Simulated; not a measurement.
```
Pt S
1.0
     3.51842    0.00000    0.00000
     0.00000    3.51842    0.00000
     0.00000    0.00000    6.05275
Pt S
2 2
Direct
  0.00000 0.50000 0.00000
  0.50000 0.00000 0.50000
  0.00000 0.00000 0.25000
  0.00000 0.00000 0.75000
```

Space group P4₂/mmc; a cell that goes back to a database of computed crystals (as listed there, or changed since), not necessarily the ambient phase.

Method: Kohn-Sham DFT of a periodic cell, PBE0, built-in PAW.

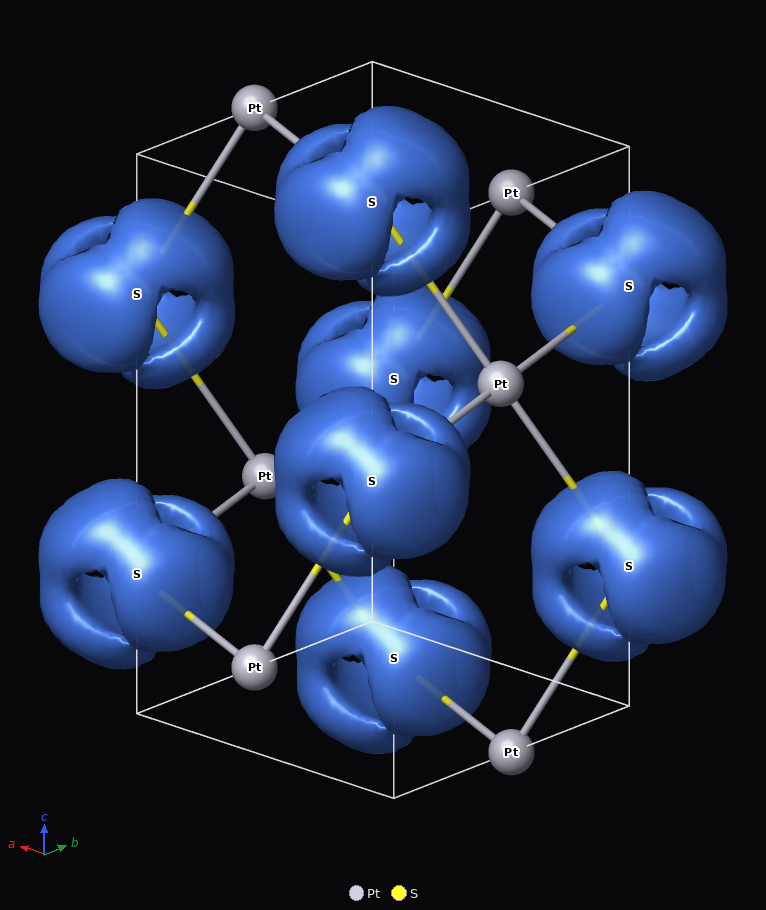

PtS. Isosurface of the ELF at 0.75 (blue), seen at an oblique angle. Core shells and regions of very low density are left out. Sticks mark near contacts.

**Where are the electrons localised?**

At this value the surface marks out two regions wrapped around S (the valence shell of each), counted in one cell of 4 atoms. Any copies at cell faces, edges or corners count once. Profiles from the grid: Pt–S (2.32 Å): the ELF peaks at about 0.90 in the valence shell of S, 0.8 Å from its nucleus, and is about 0.45 at the midpoint.

**Does the calculation give a band gap?**

It is gapped, with a Kohn–Sham gap of 2.5 eV at the computed k-points (the band edges may lie off the mesh, which would make the gap smaller).

Time and hardware: the PBE0 cell relaxation behind this (4 atoms in its input) needed 3.8 min on 2 threads of Intel Xeon at 2.5 GHz (Skylake/Cascade Lake), with a peak memory of 0.9 GiB. The command was `dft run input.yaml --threads 2 --pin off --max-ram 5632MiB --backend cpu --events-out ev --progress --plain --runs-dir out`. The host was shared, and the program was a development build.
